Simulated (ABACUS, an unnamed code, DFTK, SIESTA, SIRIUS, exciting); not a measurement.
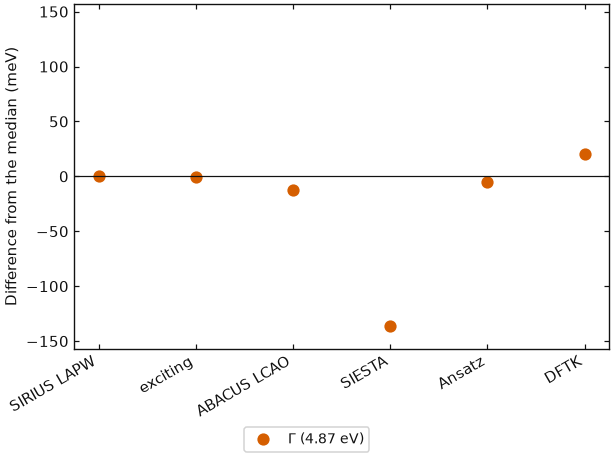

Lowest conduction level at Γ, counted from the valence-band top at Γ, for rocksalt MgO, space group Fm-3m, 2 atoms in the primitive cell; cubic a = 4.194 Å. Six programs ran PBE (no spin polarisation, no spin-orbit coupling) on the same cell and 11×11×11 k mesh. The plot shows each result less the median of the plane-wave and all-electron runs, which the legend gives. The cell is at 7 GPa in the unnamed code.

What spread should one expect between these programs?

The plane-wave and all-electron programs (unnamed code, exciting, DFTK and SIRIUS LAPW) agree within 26 meV at this point.

| program | kind | valence electrons | Γ (eV) |
| --- | --- | --- | --- |
| SIRIUS LAPW | all-electron | – | 4.874 |
| exciting | all-electron | – | 4.874 |
| ABACUS LCAO | local basis | 16 | 4.862 |
| SIESTA | local basis | 16 | 4.738 |
| unnamed code | plane waves | 16 | 4.869 |
| DFTK | plane waves | 16 | 4.894 |

Settings. all-electron FP-LAPW, Fermi-Dirac smearing of 0.05 eV (SIRIUS 7.12.0). all-electron LAPW+lo, shipped species files, valence relativity iora*, Fermi-Dirac smearing of 0.05 eV (exciting). PseudoDojo NC SR 0.4.1 PBE standard, DZP LCAO (the cutoffs set its grid) basis, Fermi-Dirac smearing of 0.05 eV (ABACUS 3.10.1). PseudoDojo 0.4 standard (PBE files), DZP (energy shift 0.002 Ry) basis, Fermi-Dirac smearing of 0.05 eV (SIESTA). Unnamed-code PAW, 420 eV cutoff, Fermi-Dirac smearing of 0.05 eV (unnamed code). dojo.nc.sr.pbe.v0_4_1.standard.upf (PBE), 1143 eV cutoff, Fermi-Dirac smearing of 0.05 eV (DFTK 0.8.2).

LDA, GGA and most meta-GGA functionals understate gaps. The cell is a database's computed one. SIESTA and ABACUS LCAO: the basis of atomic orbitals isn't converged, which shifts gaps and empty levels. ABACUS LCAO: the atomic orbitals were generated for these runs and aren't a published set.

Wall times with 2 atoms in the input: PBE single point in the unnamed code, 2 s on one thread. The hosts were shared, so the times are rough. The unnamed code was a development build.
